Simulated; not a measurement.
# Geometry relaxation, with input and output: Si$_{16}$S (part 2 of 6)

Continued. System: Si$_{16}$S (slab, 17 atoms in the cell). Method: DFT PBE, scalar-relativistic, plane waves, PAW, PAW set soft_1, spin-polarised; cutoff 420 eV, 4×4×1 k-mesh, Gaussian smearing of 0.05 eV, collinear spins. The structure derives from a Materials Project entry. The input holds or restrains some coordinates.

Geometry of the input (Å; fractional positions):
```
7.7022  0.0000  0.0000
0.0000  6.3647  0.0000
0.0000  0.0000  19.7525
Si 0.0000  0.9371  0.2025
Si 0.5000  0.9371  0.2025
Si 0.0000  0.5629  0.2025
Si 0.5000  0.5629  0.2025
Si 0.2500  0.4371  0.2588
Si 0.7500  0.4371  0.2588
Si 0.2500  0.0629  0.2588
Si 0.7500  0.0629  0.2588
Si 0.2500  0.9333  0.3721
Si 0.7500  0.9333  0.3721
Si 0.2500  0.5667  0.3721
Si 0.7500  0.5667  0.3721
Si 0.0000  0.4260  0.4178
Si 0.5000  0.4260  0.4178
Si 0.0000  0.0740  0.4178
Si 0.5000  0.0740  0.4178
S  0.2500  0.5927  0.4836
```

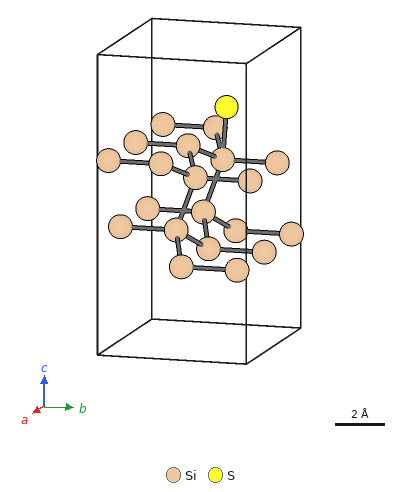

The geometry at step 1 of the log (ball-and-stick view of the cell of the calculation, with the vacuum cut short, seen slightly off an axis).

Log, continued:
```
SCF iter   1: F=—  HF=-11068.451895 eV  |F-HF|=—  |Δ(HF+E_count)|=         —  Δρ=1.50e-2 (↑1.45e-2 ↓1.50e-2)  dr2=9.70e0  dr2_m=4.49e-1  M=0.492 μB ∫|m|=0.839 μB  β_m=0.30  ethr=3.10e-3  p=-0.000 e·Å  D=-2.57e-8 V/Å  ΔV_dip=0.00 eV  dr2_dipole=9.03e-3  V_vac-E_F(+/−)=6.23/6.23 eV  ⟨swp⟩=9.7  Hψ=6075  notcnv=0  defer=43
efield: sawtooth ramp at fractional position 0.8230 (placed from the atoms, in the widest stretch of the axis that holds none; the zero of the levels goes with the place), width 0.0400; the density the first Hamiltonian is built on has a dipole p = -0.000 e·Å; the dipole correction subtracts the counter field D = -2.57e-8 V/Å, which shifts the + side's vacuum level by +0.00 eV against the − side's; the planar-averaged density in the ramp window peaks in size at 4.4e-8 e/Å³
preconditioner: auto → Resta (q_TF=auto, 1.761 Å⁻¹)  ε∞=2.7  [insulator: Δε(μ)=0.057 eV  Ē_g=7.536 eV  σ=0.050 eV  W_gap=0.52  n_scr=84 (ndim 8)  ℏωp=9.9 eV  f_vac=0.535  D(μ)=4.07/eV (n_scr^D=6)  ε∞_Penn≈2.7  vacuum switching on, ρ_ref=4.1e-3 e/Å³]
spin=Collinear: Resta preconditioning applied to the charge; magnetization (m = ρ↑ − ρ↓) channel mixes plain (no charge-response kernel on spin).
SCF iter   2: F=—  HF=-11067.231998 eV  |F-HF|=—  |Δ(HF+E_count)|=    1.22e0  Δρ=1.09e-2 (↑9.95e-3 ↓1.09e-2)  dr2=3.37e0  dr2_m=2.75e-1  M=0.389 μB ∫|m|=0.703 μB  β_m=0.30  ethr=3.10e-3  p=0.031 e·Å  D=5.70e-3 V/Å  ΔV_dip=-0.11 eV  dr2_dipole=1.48e-2  V_vac-E_F(+/−)=5.59/5.70 eV  ⟨swp⟩=3.7  Hψ=1651  notcnv=0  defer=208  κ⁻¹=1.0e0(r=1)
preconditioner: auto → LDOS  [metal: Δε(μ)=0.039 eV  Ē_g=7.605 eV  σ=0.050 eV  W_gap=0.37  n_scr=84 (ndim 8)  ℏωp=10.0 eV  f_vac=0.536  D(μ)=6.64/eV (n_scr^D=22)]
spin=Collinear: LDOS preconditioning applied to the charge; magnetization (m = ρ↑ − ρ↓) channel mixes plain (no charge-response kernel on spin).
SCF iter   3: F=—  HF=-11066.711046 eV  |F-HF|=—  |Δ(HF+E_count)|=   5.21e-1  Δρ=6.43e-3 (↑5.35e-3 ↓6.43e-3)  dr2=7.79e-1  dr2_m=1.65e-1  M=0.277 μB ∫|m|=0.576 μB  β_m=0.30  ethr=3.10e-3  p=0.035 e·Å  D=6.56e-3 V/Å  ΔV_dip=-0.13 eV  dr2_dipole=3.59e-2  V_vac-E_F(+/−)=5.03/5.16 eV  ⟨swp⟩=3.5  Hψ=1418  notcnv=0  defer=208  κ⁻¹=4.1e-2(r=2)
SCF iter   4: F=—  HF=-11066.668327 eV  |F-HF|=—  |Δ(HF+E_count)|=   4.27e-2  Δρ=3.60e-3 (↑3.22e-3 ↓3.60e-3)  dr2=5.35e-2  dr2_m=9.55e-2  M=0.255 μB ∫|m|=0.516 μB  β_m=0.30  ethr=1.11e-3  p=-0.000 e·Å  D=-5.03e-6 V/Å  ΔV_dip=0.00 eV  dr2_dipole=1.48e-3  V_vac-E_F(+/−)=4.91/4.91 eV  ⟨swp⟩=3.3  Hψ=1623  notcnv=0  defer=209  κ⁻¹=8.9e-4(r=3)
SCF iter   5: F=—  HF=-11066.720204 eV  |F-HF|=—  |Δ(HF+E_count)|=   5.19e-2  Δρ=2.70e-3 (↑2.48e-3 ↓2.70e-3)  dr2=1.69e-2  dr2_m=5.71e-2  M=0.204 μB ∫|m|=0.446 μB  β_m=0.30  ethr=7.64e-5  p=-0.006 e·Å  D=-1.18e-3 V/Å  ΔV_dip=0.02 eV  dr2_dipole=3.11e-4  V_vac-E_F(+/−)=4.82/4.80 eV  ⟨swp⟩=2.5  Hψ=1422  notcnv=0  defer=201  κ⁻¹=5.9e-4(r=4)
SCF iter   6: F=—  HF=-11066.750754 eV  |F-HF|=—  |Δ(HF+E_count)|=   3.05e-2  Δρ=2.05e-3 (↑1.91e-3 ↓2.05e-3)  dr2=3.39e-3  dr2_m=3.43e-2  M=0.179 μB ∫|m|=0.398 μB  β_m=0.30  ethr=2.41e-5  p=-0.013 e·Å  D=-2.39e-3 V/Å  ΔV_dip=0.05 eV  dr2_dipole=1.44e-6  V_vac-E_F(+/−)=4.85/4.80 eV  ⟨swp⟩=2.3  Hψ=1286  notcnv=0  defer=201  κ⁻¹=1.5e-4(r=5)
SCF iter   7: F=—  HF=-11066.769911 eV  |F-HF|=—  |Δ(HF+E_count)|=   1.92e-2  Δρ=1.54e-3 (↑1.53e-3 ↓1.54e-3)  dr2=8.48e-4  dr2_m=2.07e-2  M=0.159 μB ∫|m|=0.355 μB  β_m=0.47  ethr=4.85e-6  p=-0.019 e·Å  D=-3.58e-3 V/Å  ΔV_dip=0.07 eV  dr2_dipole=8.33e-6  V_vac-E_F(+/−)=4.84/4.77 eV  ⟨swp⟩=2.1  Hψ=1477  notcnv=0  defer=201
Mixer restart at iter 7: flushing history
spin-set hold released at iteration 7 (site moments contracting): the magnetisation degrees of freedom join the quasi-Newton model from the next iteration; the mixer history was flushed
SCF iter   8: F=—  HF=-11066.785867 eV  |F-HF|=—  |Δ(HF+E_count)|=   1.60e-2  Δρ=1.04e-3 (↑1.00e-3 ↓1.04e-3)  dr2=3.30e-4  dr2_m=9.23e-3  M=0.131 μB ∫|m|=0.299 μB  β_m=0.61  ethr=1.21e-6  p=-0.019 e·Å  D=-3.62e-3 V/Å  ΔV_dip=0.07 eV  dr2_dipole=1.03e-5  V_vac-E_F(+/−)=4.84/4.77 eV  ⟨swp⟩=2.9  Hψ=1634  notcnv=0  defer=201
density mixer auto → msr1: a metal under ldos (density of states about μ 0.72 of a free-electron gas's, 84 screened modes)
SCF iter   9: F=—  HF=-11066.798765 eV  |F-HF|=—  |Δ(HF+E_count)|=   1.29e-2  Δρ=1.13e-4 (↑1.13e-4 ↓1.02e-4)  dr2=4.74e-5  dr2_m=9.80e-5  M=0.082 μB ∫|m|=0.175 μB  β_m=0.75  ethr=4.72e-7  p=-0.022 e·Å  D=-4.16e-3 V/Å  ΔV_dip=0.08 eV  dr2_dipole=1.72e-6  V_vac-E_F(+/−)=4.83/4.75 eV  ⟨swp⟩=3.9  Hψ=2257  notcnv=0  defer=204
SCF iter  10: F=—  HF=-11066.799019 eV  |F-HF|=—  |Δ(HF+E_count)|=   2.54e-4  Δρ=5.25e-5 (↑4.90e-5 ↓5.25e-5)  dr2=3.88e-5  dr2_m=1.97e-5  M=0.080 μB ∫|m|=0.157 μB  β_m=0.79  ethr=2.23e-8  p=-0.023 e·Å  D=-4.23e-3 V/Å  ΔV_dip=0.08 eV  dr2_dipole=2.32e-6  V_vac-E_F(+/−)=4.83/4.75 eV  ⟨swp⟩=23.9  Hψ=8225  notcnv=0
SCF iter  11: F=—  HF=-11066.799082 eV  |F-HF|=—  |Δ(HF+E_count)|=   6.30e-5  Δρ=2.46e-5 (↑2.27e-5 ↓2.46e-5)  dr2=6.53e-6  dr2_m=4.59e-6  M=0.079 μB ∫|m|=0.148 μB  β_m=0.84  ethr=2.23e-8  p=-0.023 e·Å  D=-4.34e-3 V/Å  ΔV_dip=0.09 eV  dr2_dipole=1.69e-7  V_vac-E_F(+/−)=4.83/4.75 eV  ⟨swp⟩=7.8  Hψ=5138  notcnv=0
SCF iter  12: F=—  HF=-11066.799100 eV  |F-HF|=—  |Δ(HF+E_count)|=   1.82e-5  Δρ=1.34e-5 (↑1.34e-5 ↓1.27e-5)  dr2=1.22e-6  dr2_m=1.45e-6  M=0.078 μB ∫|m|=0.143 μB  β_m=0.92  ethr=9.33e-9  p=-0.023 e·Å  D=-4.37e-3 V/Å  ΔV_dip=0.09 eV  dr2_dipole=3.46e-9  V_vac-E_F(+/−)=4.83/4.74 eV  ⟨swp⟩=8.7  Hψ=4360  notcnv=0
SCF iter  13: F=—  HF=-11066.799108 eV  |F-HF|=—  |Δ(HF+E_count)|=   7.99e-6  Δρ=6.96e-6 (↑6.63e-6 ↓6.96e-6)  dr2=8.10e-7  dr2_m=3.45e-7  M=0.077 μB ∫|m|=0.141 μB  β_m=0.90  ethr=1.74e-9  p=-0.023 e·Å  D=-4.37e-3 V/Å  ΔV_dip=0.09 eV  dr2_dipole=2.91e-11  V_vac-E_F(+/−)=4.83/4.74 eV  ⟨swp⟩=7.9  Hψ=3985  notcnv=0
SCF iter  14: F=—  HF=-11066.799110 eV  |F-HF|=—  |Δ(HF+E_count)|=   1.95e-6  Δρ=3.78e-6 (↑3.78e-6 ↓3.69e-6)  dr2=1.23e-7  dr2_m=1.16e-7  M=0.076 μB ∫|m|=0.140 μB  β_m=0.95  ethr=1.16e-9  p=-0.023 e·Å  D=-4.38e-3 V/Å  ΔV_dip=0.09 eV  dr2_dipole=2.22e-8  V_vac-E_F(+/−)=4.83/4.74 eV  ⟨swp⟩=6.8  Hψ=3687  notcnv=0
SCF iter  15: F=—  HF=-11066.799111 eV  |F-HF|=—  |Δ(HF+E_count)|=   7.85e-7  Δρ=2.51e-6 (↑2.27e-6 ↓2.51e-6)  dr2=6.83e-8  dr2_m=4.69e-8  M=0.075 μB ∫|m|=0.139 μB  β_m=0.97  ethr=1.75e-10  p=-0.023 e·Å  D=-4.37e-3 V/Å  ΔV_dip=0.09 eV  dr2_dipole=3.22e-10  V_vac-E_F(+/−)=4.83/4.74 eV  ⟨swp⟩=5.3  Hψ=2728  notcnv=0
SCF iter  16: F=—  HF=-11066.799111 eV  |F-HF|=—  |Δ(HF+E_count)|=   3.37e-7  Δρ=2.04e-6 (↑1.99e-6 ↓2.04e-6)  dr2=1.82e-8  dr2_m=3.53e-8  M=0.074 μB ∫|m|=0.138 μB  β_m=0.99  ethr=9.76e-11  p=-0.023 e·Å  D=-4.38e-3 V/Å  ΔV_dip=0.09 eV  dr2_dipole=4.43e-9  V_vac-E_F(+/−)=4.83/4.74 eV  ⟨swp⟩=5.2  Hψ=2885  notcnv=0
SCF iter  17: F=—  HF=-11066.799111 eV  |F-HF|=—  |Δ(HF+E_count)|=   3.37e-7  Δρ=2.02e-6 (↑1.92e-6 ↓2.02e-6)  dr2=5.85e-9  dr2_m=3.40e-8  M=0.073 μB ∫|m|=0.136 μB  β_m=0.99  ethr=2.61e-11  p=-0.023 e·Å  D=-4.37e-3 V/Å  ΔV_dip=0.09 eV  dr2_dipole=2.45e-10  V_vac-E_F(+/−)=4.83/4.74 eV  ⟨swp⟩=4.0  Hψ=2481  notcnv=0
SCF iter  18: F=—  HF=-11066.799111 eV  |F-HF|=—  |Δ(HF+E_count)|=   1.89e-7  Δρ=1.91e-6 (↑1.85e-6 ↓1.91e-6)  dr2=3.69e-9  dr2_m=3.11e-8  M=0.072 μB ∫|m|=0.135 μB  β_m=1.00  ethr=8.36e-12  p=-0.023 e·Å  D=-4.37e-3 V/Å  ΔV_dip=0.09 eV  dr2_dipole=5.59e-10  V_vac-E_F(+/−)=4.83/4.74 eV  ⟨swp⟩=3.1  Hψ=1769  notcnv=0
SCF iter  19: F=—  HF=-11066.799112 eV  |F-HF|=—  |Δ(HF+E_count)|=   4.10e-7  Δρ=1.89e-6 (↑1.78e-6 ↓1.89e-6)  dr2=7.41e-9  dr2_m=2.93e-8  M=0.071 μB ∫|m|=0.133 μB  β_m=1.00  ethr=5.27e-12  p=-0.023 e·Å  D=-4.37e-3 V/Å  ΔV_dip=0.09 eV  dr2_dipole=6.03e-10  V_vac-E_F(+/−)=4.83/4.74 eV  ⟨swp⟩=5.0  Hψ=3149  notcnv=0
SCF iter  20: F=—  HF=-11066.799113 eV  |F-HF|=—  |Δ(HF+E_count)|=   1.32e-6  Δρ=1.70e-6 (↑1.70e-6 ↓1.66e-6)  dr2=7.58e-9  dr2_m=2.45e-8  M=0.067 μB ∫|m|=0.125 μB  β_m=1.00  ethr=5.27e-12  p=-0.023 e·Å  D=-4.37e-3 V/Å  ΔV_dip=0.09 eV  dr2_dipole=5.83e-12  V_vac-E_F(+/−)=4.83/4.74 eV  ⟨swp⟩=7.1  Hψ=3935  notcnv=0
SCF iter  21: F=—  HF=-11066.799114 eV  |F-HF|=—  |Δ(HF+E_count)|=   9.77e-7  Δρ=1.54e-6 (↑1.54e-6 ↓1.53e-6)  dr2=6.79e-9  dr2_m=2.05e-8  M=0.063 μB ∫|m|=0.119 μB  β_m=1.00  ethr=5.27e-12  p=-0.023 e·Å  D=-4.37e-3 V/Å  ΔV_dip=0.09 eV  dr2_dipole=5.38e-16  V_vac-E_F(+/−)=4.83/4.74 eV  ⟨swp⟩=6.6  Hψ=3673  notcnv=0
SCF iter  22: F=—  HF=-11066.799116 eV  |F-HF|=—  |Δ(HF+E_count)|=   2.07e-6  Δρ=1.22e-6 (↑1.22e-6 ↓1.21e-6)  dr2=7.84e-9  dr2_m=1.26e-8  M=0.055 μB ∫|m|=0.103 μB  β_m=1.00  ethr=5.27e-12  p=-0.023 e·Å  D=-4.37e-3 V/Å  ΔV_dip=0.09 eV  dr2_dipole=2.61e-10  V_vac-E_F(+/−)=4.83/4.74 eV  ⟨swp⟩=8.9  Hψ=4375  notcnv=0
SCF iter  23: F=-11066.799117 eV  HF=-11066.799117 eV  |F-HF|=1.91e-8  |Δ(HF+E_count)|=   1.04e-6  Δρ=1.07e-6 (↑1.07e-6 ↓9.97e-7)  dr2=7.25e-9  dr2_m=9.00e-9  M=0.050 μB ∫|m|=0.093 μB  ethr=5.27e-12  p=-0.023 e·Å  D=-4.37e-3 V/Å  ΔV_dip=0.09 eV  dr2_dipole=1.13e-9  V_vac-E_F(+/−)=4.83/4.74 eV  ⟨swp⟩=7.9  Hψ=4135  notcnv=0
SCF 1 converged in 23 iterations: F = -11066.799117 eV  dr2 = 7.25e-9
  greatest PAW one-centre occupation: 0.873 electrons in one spin orbital (limit 2), on the S atom at site 16 (counted from 0), in its partial waves of l = 0
relax step   1: F+E_penalty+E_count = -11066.79911733 eV  Δ(F+E_penalty+E_count) = +0.000e0 eV  max|allowed force component| = 1.150e0 eV/Å  Δτ_max = 0.0000 Å  (23 SCF iters, dr2 threshold 1.56e-5 eV, accepted)
Initial density: handed on by an earlier stage of this run
Starting moments: Σ|m| = 2 μB on 1 of 17 sites; this step starts from the density that it was given
Initial wavefunctions: those handed on with the density
iter 1 solved again at ethr=2.65e-5 eV; its pass at ethr=3.10e-3 eV (dr2=1.86e-2 eV) is discarded
```

A run of the PBE relaxation behind this (17 atoms in its input) took 62 s of wall time on 4 threads of AMD EPYC 9R45 (Zen 5), with a peak memory of 1.9 GiB. Launch command: `dft run input.yaml --threads 4 --pin off --max-ram 12288MiB --backend cpu --events-out ev --progress --plain --runs-dir out`. The host was shared, and the program was a development build.
